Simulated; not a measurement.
**ZrO2: a changed input and its effect**

System: ZrO2 (P4₂/nmc, 6 atoms in the cell).
Method of run 1: DFT, PBE, dispersion d4, plane waves, PAW, no spin polarisation.

The structure derives from an entry of the Crystallography Open Database. Text and figures count atoms from 1; the logs count them from 0 in places.

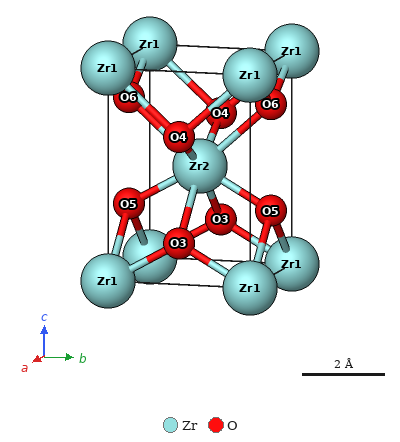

Figure 1. The structure (ball-and-stick view of the cell of the calculation, seen slightly off an axis; atoms are numbered from 1 in the order of the input).

The input, run 1:
```yaml
crystal:
  lattice:
    - [3.6210708618, 0.0, 0.0]
    - [0.0, 3.6210708618, 0.0]
    - [0.0, 0.0, 5.2824585185]
  atoms:
    - { symbol: Zr, position: [0.0, 0.0, 0.0] }
    - { symbol: Zr, position: [0.5, 0.5, 0.5] }
    - { symbol: O, position: [0.0, 0.5, 0.1927881265] }
    - { symbol: O, position: [0.0, 0.5, 0.6927881265] }
    - { symbol: O, position: [0.5, 0.0, 0.3072118735] }
    - { symbol: O, position: [0.5, 0.0, 0.8072118735] }
basis:
  ecutwfc: 420
kpoints:
  mp_grid: { grid: [8, 8, 6] }
hamiltonian:
  xc: pbe
  dispersion: d4
scf:
  occupations: { method: gaussian, width: 0.05 }
  n_extra_bands: 16
output:
  forces: true
  eigenvalues: true
  stress: true
```

Command:
```bash
dft run input.yaml --threads 1 --pin off --max-ram 2560MiB --backend cpu --events-out ev --progress --plain --runs-dir out
```

Hardware: 1 thread of Arm Neoverse V1, 24 GiB of memory available, shared host.

Output, shortened to warnings, some set-up lines, iterations and results (run 1):
```
Basis set: ecut = 420 eV, 1345 PW (Γ), exchange–correlation on 50×50×72 points (8 copies of the dense FFT grid, shifted against one another)
Symmetry: 16 space group operations
k-points: 60 of 384
Initial density: superposition of atomic densities (neutral atoms: chi_scale 0, normalization atom), corrected by the library's trained network
[...]
SCF iter   1: F=—  HF=-10649.048263 eV  |F-HF|=—  |Δ(HF+E_count)|=         —  Δρ=3.10e-3  dr2=1.53e-3  ethr=1.77e-3  ⟨swp⟩=5.7  Hψ=10296  notcnv=0  defer=81
SCF iter   2: F=—  HF=-10649.048103 eV  |F-HF|=—  |Δ(HF+E_count)|=   1.60e-4  Δρ=1.58e-3  dr2=4.06e-4  ethr=3.19e-6  ⟨swp⟩=2.3  Hψ=3377  notcnv=0  defer=205
SCF iter   3: F=—  HF=-10649.048378 eV  |F-HF|=—  |Δ(HF+E_count)|=   2.75e-4  Δρ=1.84e-4  dr2=1.20e-5  ethr=8.46e-7  ⟨swp⟩=2.8  Hψ=3344  notcnv=0  defer=205
SCF iter   4: F=—  HF=-10649.048263 eV  |F-HF|=—  |Δ(HF+E_count)|=   1.15e-4  Δρ=8.43e-5  dr2=4.17e-6  ethr=2.51e-8  ⟨swp⟩=2.0  Hψ=2696  notcnv=0  defer=205
SCF iter   5: F=—  HF=-10649.048263 eV  |F-HF|=—  |Δ(HF+E_count)|=   3.28e-7  Δρ=1.91e-5  dr2=2.07e-7  ethr=8.69e-9  ⟨swp⟩=2.0  Hψ=2575  notcnv=0  defer=205
SCF iter   6: F=-10649.048263 eV  HF=-10649.048263 eV  |F-HF|=2.70e-8  |Δ(HF+E_count)|=   2.26e-7  Δρ=6.78e-6  dr2=2.62e-8  ethr=2.08e-10  ⟨swp⟩=8.8  Hψ=10322  notcnv=0
SCF 1 converged in 6 iterations: F = -10649.048263 eV  dr2 = 2.62e-8
SCF converged after 6 iterations
Free energy (F): -10649.048263 eV
Harris-Foulkes:  -10649.048263 eV  (|F-HF|=2.70e-8)
Internal energy: -10649.048263 eV  (E = F + TS)
E sigma→0 (E₀):  -10649.048263 eV
Fermi energy:    12.747251 eV
--- Per-component energies (eV) ---
  E_band       = -162.774083
  E_kinetic    = 1372.369375
  E_local      = -2392.076067  (includes V_loc(G=0)·N_el)
  E_nonlocal   = 343.009399
  E_hartree    = 789.053496
  E_xc         = -622.938966
  E_vxc        = -764.293924  (∫ρ·V_xc dr)
  E_paw        = -6537.664496  (= ΣΔE_a)
  E_vpaw       = -299.900928  (= ΣTr[D̂ρ^β])
  E_aug_tail   = 0.010040  (compensation charges beyond the density's cutoff)
  E_ewald      = -3599.609715
  E_disp       = -1.201330  (pairwise vdW)
  E_smearing   = -0.000000  (= −TS)
  E_closure    = -0.000000  (closes the sum)
  Σ components = -10649.048263   (vs F -10649.048263, Δ=0.00e0)
--- Forces (eV/Å), atoms counted from 1 ---
  atom   1  Zr     0.00000000     0.00000000    -0.00000000
  atom   2  Zr     0.00000000     0.00000000    -0.00000000
  atom   3  O      0.00000000     0.00000000    -0.03153073
  atom   4  O      0.00000000     0.00000000    -0.03153073
  atom   5  O      0.00000000     0.00000000     0.03153073
  atom   6  O      0.00000000     0.00000000     0.03153073
  max |Σ_I F_I| component: 5.55e-17 eV/Å
--- Stress (GPa, compression-positive) ---
       -3.418651       0.000000       0.000000
        0.000000      -3.418651       0.000000
        0.000000       0.000000      -3.211957
  P = ⅓ Tr σ = -3.3498 GPa (-33.498 kbar)
```

For run 2 the input was changed thus:
```diff
-  mp_grid: { grid: [8, 8, 6] }
+  mp_grid: { grid: [6, 6, 4] }
-  dispersion: d4
-  n_extra_bands: 16
```

Predict how the results change.

The total energies belong to different models, so their difference says nothing on which is more stable or more accurate. The pressure goes from −3.35 to 0.01 GPa. The largest force goes from 0.032 to 0.000 eV/Å. The number of SCF iterations is the same. The irreducible k-points go from 60 to 30. On the same kind of shared host run 2 took about 0.39 times as long.

Output, shortened to warnings, some set-up lines, iterations and results (run 2):
```
Basis set: ecut = 420 eV, 1345 PW (Γ), exchange–correlation on 50×50×72 points (8 copies of the dense FFT grid, shifted against one another)
Symmetry: 16 space group operations
k-points: 30 of 144
Initial density: superposition of atomic densities (neutral atoms: chi_scale 0, normalization atom), corrected by the library's trained network
[...]
SCF iter   1: F=—  HF=-10647.847166 eV  |F-HF|=—  |Δ(HF+E_count)|=         —  Δρ=3.11e-3  dr2=1.53e-3  ethr=1.77e-3  ⟨swp⟩=4.8  Hψ=3693  notcnv=0
SCF iter   2: F=—  HF=-10647.847037 eV  |F-HF|=—  |Δ(HF+E_count)|=   1.29e-4  Δρ=1.60e-3  dr2=4.24e-4  ethr=3.20e-6  ⟨swp⟩=2.4  Hψ=1698  notcnv=0
SCF iter   3: F=—  HF=-10647.847322 eV  |F-HF|=—  |Δ(HF+E_count)|=   2.85e-4  Δρ=3.12e-4  dr2=4.27e-5  ethr=8.83e-7  ⟨swp⟩=2.0  Hψ=1334  notcnv=0
SCF iter   4: F=—  HF=-10647.847198 eV  |F-HF|=—  |Δ(HF+E_count)|=   1.23e-4  Δρ=8.78e-5  dr2=3.83e-6  ethr=8.89e-8  ⟨swp⟩=2.0  Hψ=1320  notcnv=0
SCF iter   5: F=—  HF=-10647.847201 eV  |F-HF|=—  |Δ(HF+E_count)|=   2.63e-6  Δρ=2.06e-5  dr2=2.05e-7  ethr=7.97e-9  ⟨swp⟩=2.0  Hψ=1224  notcnv=0
SCF iter   6: F=-10647.847201 eV  HF=-10647.847201 eV  |F-HF|=2.92e-8  |Δ(HF+E_count)|=   2.23e-7  Δρ=7.51e-6  dr2=2.88e-8  ethr=2.08e-10  ⟨swp⟩=4.1  Hψ=3137  notcnv=0
SCF 1 converged in 6 iterations: F = -10647.847201 eV  dr2 = 2.88e-8
SCF converged after 6 iterations
Free energy (F): -10647.847201 eV
Harris-Foulkes:  -10647.847201 eV  (|F-HF|=2.92e-8)
Internal energy: -10647.847201 eV  (E = F + TS)
E sigma→0 (E₀):  -10647.847201 eV
Fermi energy:    12.738356 eV
--- Per-component energies (eV) ---
  E_band       = -162.771835
  E_kinetic    = 1372.362542
  E_local      = -2392.075338  (includes V_loc(G=0)·N_el)
  E_nonlocal   = 343.014916
  E_hartree    = 789.053586
  E_xc         = -622.937169
  E_vxc        = -764.291616  (∫ρ·V_xc dr)
  E_paw        = -6537.666062  (= ΣΔE_a)
  E_vpaw       = -299.902662  (= ΣTr[D̂ρ^β])
  E_aug_tail   = 0.010040  (compensation charges beyond the density's cutoff)
  E_ewald      = -3599.609715
  E_smearing   = -0.000000  (= −TS)
  E_closure    = -0.000000  (closes the sum)
  Σ components = -10647.847201   (vs F -10647.847201, Δ=0.00e0)
--- Forces (eV/Å), atoms counted from 1 ---
  atom   1  Zr     0.00000000     0.00000000     0.00000000
  atom   2  Zr     0.00000000     0.00000000     0.00000000
  atom   3  O      0.00000000     0.00000000    -0.00014839
  atom   4  O      0.00000000     0.00000000    -0.00014839
  atom   5  O      0.00000000     0.00000000     0.00014839
  atom   6  O      0.00000000     0.00000000     0.00014839
  max |Σ_I F_I| component: 0.00e0 eV/Å
--- Stress (GPa, compression-positive) ---
        0.000023       0.000000       0.000000
        0.000000       0.000023       0.000000
        0.000000       0.000000       0.023860
  P = ⅓ Tr σ = 0.0080 GPa (0.080 kbar)
```

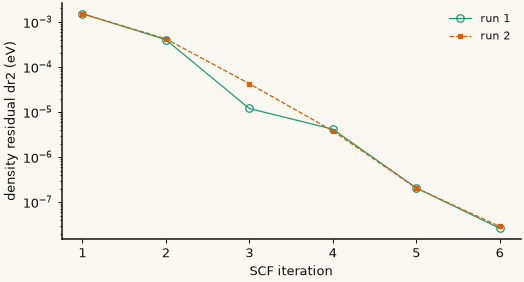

Figure 2. Convergence of the two runs: density residual dr2 against the SCF iteration. Run 1 takes 6 iterations in all, and run 2 takes 6.

The two runs side by side:

| quantity | run 1 | run 2 |
| --- | --- | --- |
| outcome | converged | converged |
| free energy per atom (eV) | −1774.8414 | −1774.6412 |
| gap on the mesh (eV) | 4.04 | 4.06 |
| pressure (GPa) | −3.35 | 0.01 |
| largest force (eV/Å) | 0.032 | 0.000 |
| SCF iterations | 6 | 6 |
| irreducible k-points | 60 | 30 |
| plane waves at Γ | 1345 | 1345 |
| wall time (shared host) | 8 s | 3.1 s |
